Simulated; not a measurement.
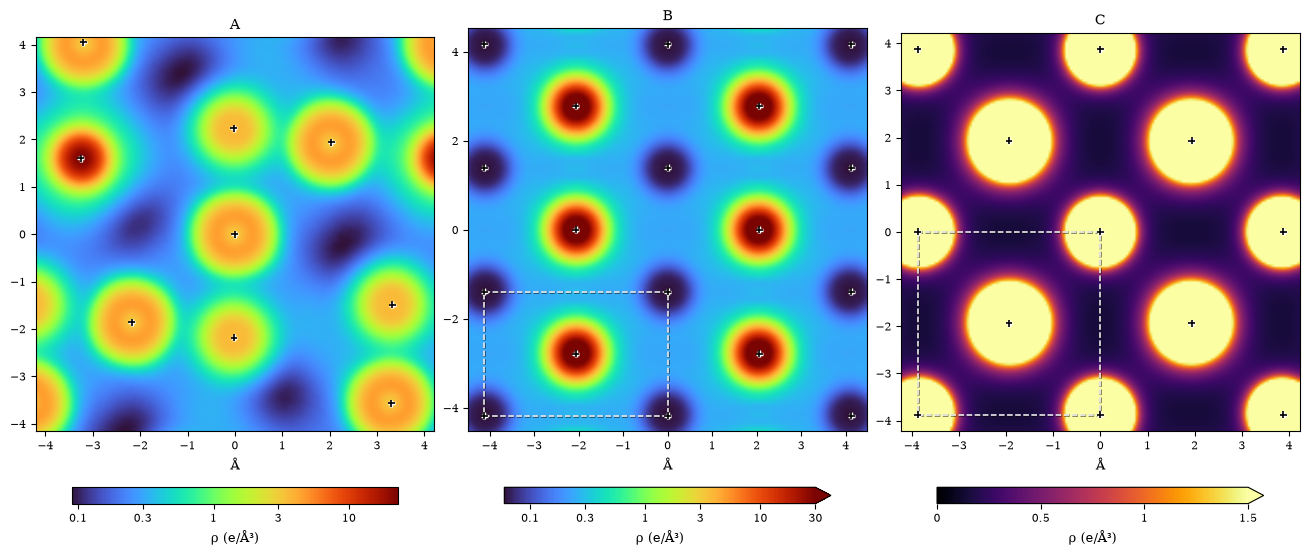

The valence charge density (pseudo) of 3 systems, each on a plane through atoms (crosses mark nuclei in the plane).

Computed with an electronic-structure code, DFT PBEsol, scalar-relativistic, plane waves, PAW.

System 1: AlNi, the (100) plane of the conventional cell. Space group Cmmm; a cell that goes back to a database of computed crystals (as listed there, or changed since), not necessarily the ambient phase; computed without spin polarisation.

```xyz
4
Lattice="4.0932 0.0000 0.0000 0.0000 4.1238 0.0000 0.0000 0.0000 2.7812" Properties=species:S:1:pos:R:3 pbc="T T T"
Al    0.0000    0.0000    0.0000
Al    2.0466    2.0619    0.0000
Ni    0.0000    2.0619    1.3906
Ni    2.0466    0.0000    1.3906
```

System 2: Ta16SbN15 (cell with a defect), the (11̄0) plane of the calculation cell. 

```xyz
32
Lattice="-7.2237 -2.5024 0.0000 -1.4447 7.5071 0.0000 4.3342 -2.5024 -5.8608" Properties=species:S:1:pos:R:3 pbc="T T T"
Ta   -4.1763    2.5973   -0.1176
Ta   -1.4346    2.4616   -5.8471
Ta    2.9298    0.0116   -5.8471
Ta    1.4427    2.5429   -5.8392
Ta    1.4265   -2.4918   -5.8294
Ta   -5.7822   -0.1842   -0.1176
Ta   -7.3735    2.5889   -0.1599
Ta    2.8533    4.9862   -5.8392
Ta    0.1579    0.0950   -2.8128
Ta   -1.4346    2.4616   -2.9441
Ta   -4.2939   -2.4907   -2.9441
Ta    1.4427    2.5429   -2.9520
Ta   -0.0182    5.0152   -2.9618
Ta   -2.8928    4.8205   -2.8128
Ta   -3.0393    0.0865   -2.7705
Ta   -4.3703    2.4838   -2.9520
Sb   -1.4631   -0.8235   -4.3956
N    -2.9192    1.6755   -4.3956
N     1.4981   -0.8131   -4.3956
N     0.0369    1.7047   -4.3956
N    -1.4363    4.1138   -4.3956
N    -2.9026   -3.3866   -4.3956
N    -4.3554   -0.8120   -4.3956
N     1.4105    4.1903   -4.3956
N    -1.5058    5.8741   -1.5298
N    -1.4486    0.8417   -1.4358
N    -5.7828    3.3440   -1.4946
N    -5.6953   -1.7165   -1.4652
N    -0.0085    3.3360   -1.4946
N    -2.8058    3.2882   -1.4652
N    -2.8980   -1.6687   -1.4358
N    -4.3953    0.8694   -1.4006
```

System 3: MnPt3, the (010) plane of the conventional cell. Space group Pm-3m; spin-polarised.

```yaml
crystal:
  lattice:
    - [3.87307, 0.00000, 0.00000]
    - [0.00000, 3.87307, 0.00000]
    - [0.00000, 0.00000, 3.87307]
  atoms:
    - { symbol: Mn, position: [0.00000, 0.00000, 0.00000] }
    - { symbol: Pt, position: [0.00000, 0.50000, 0.50000] }
    - { symbol: Pt, position: [0.50000, 0.00000, 0.50000] }
    - { symbol: Pt, position: [0.50000, 0.50000, 0.00000] }
```

**Match each panel to its system.**

Panel A is system 2, Ta16SbN15: the plane holds Ta, Sb and N. Ta–Sb (2.44 Å): ρ is about 0.61 e/Å³ halfway. Panel B is system 1, AlNi: the plane holds Al and Ni. Al–Ni (2.49 Å): the density is about 0.3 e/Å³ at the midpoint. Panel C is system 3, MnPt3: the plane holds Mn and Pt. Mn–Pt (2.74 Å): the density is about 0.32 e/Å³ at the midpoint.

Wall-clock times: PBEsol single point (2 atoms), 22 s on one thread of Intel Xeon Platinum 8375C (Ice Lake); PBEsol cell relaxation (4 atoms), 3.1 min on one thread of Intel Xeon Platinum 8259CL (Skylake/Cascade Lake); PBEsol relaxation (32 atoms), 6.3 min on 4 threads of Intel Xeon Platinum 8375C (Ice Lake). Launch command of the longest: `dft run input.yaml --threads 4 --pin off --max-ram 10240MiB --backend cpu --events-out ev --progress --plain --runs-dir out`. This isn't a like-for-like benchmark. The hosts were shared with other jobs. The program was a development build.
